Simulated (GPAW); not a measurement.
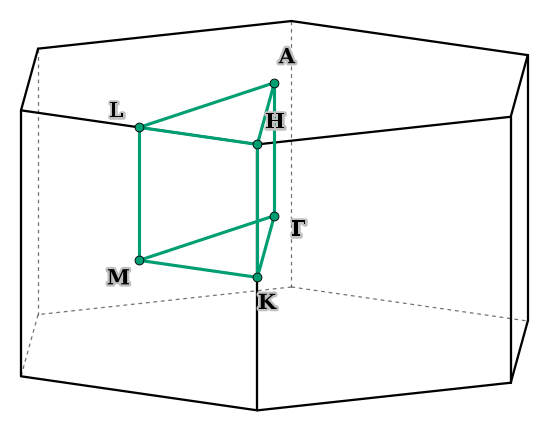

For NiS, an entry of the Crystallography Open Database, as set up for an electronic-structure calculation: the figure shows the first Brillouin zone with its special points and a band path. Geometry calculated from the standardised cell; symmetry tolerance 0.002 Å.

Labels and path follow the convention of Hinuma et al. (2017), as computed by seekpath.

Q: What lattice type do the shape and the labels point to?

A: A primitive hexagonal lattice (hP; extended symbol hP2). The zone is a hexagonal prism in its combinatorial type: 8 faces (6 with 4 edges, 2 with 6 edges), 18 edges, 12 vertices.

Q: In which order does the conventional band path visit the special points?

A: Γ–M–K–Γ–A–L–H–A | L–M | H–K

Time and hardware: the PBE single point behind this (4 atoms in its input) took 2.8 min on one thread of Arm Neoverse V1. The host was shared, so the time is rough.
